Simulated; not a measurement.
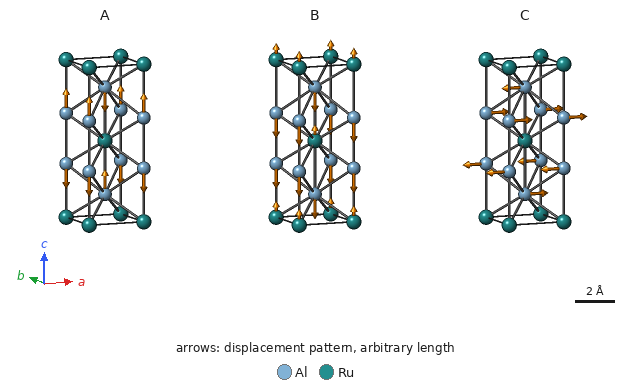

Modes of solid Al2Ru relaxed at 15 GPa, space group I4/mmm (No. 139), at the zone centre (one member of each degenerate set). Displacements are drawn as orange arrows; their common scale and sign are arbitrary. The picture is a ball-and-stick view of the conventional cell (2 times the calculation's cell), seen slightly off an axis. Lengths and directions refer to the drawn axes.

Theory: DFT PBEsol, scalar-relativistic, plane waves, PAW.

The frequencies depend somewhat on the k-mesh and the smearing.

Give the symmetry species and the selection rules of each.

Answer. A is A₁g, Raman-active by symmetry (486 cm⁻¹). B is A₂u, infrared-active by symmetry (291 cm⁻¹). C is E_g, Raman-active by symmetry (375 cm⁻¹). The crystal has a centre of inversion, so no mode is both. In a metal the free carriers screen the infrared response.

Run time: the PBEsol phonon run behind this took 6.2 min of wall time on one thread of Intel Xeon Platinum 8259CL (Skylake/Cascade Lake), with a peak memory of 2 GiB. The host was shared, and the program was a development build.
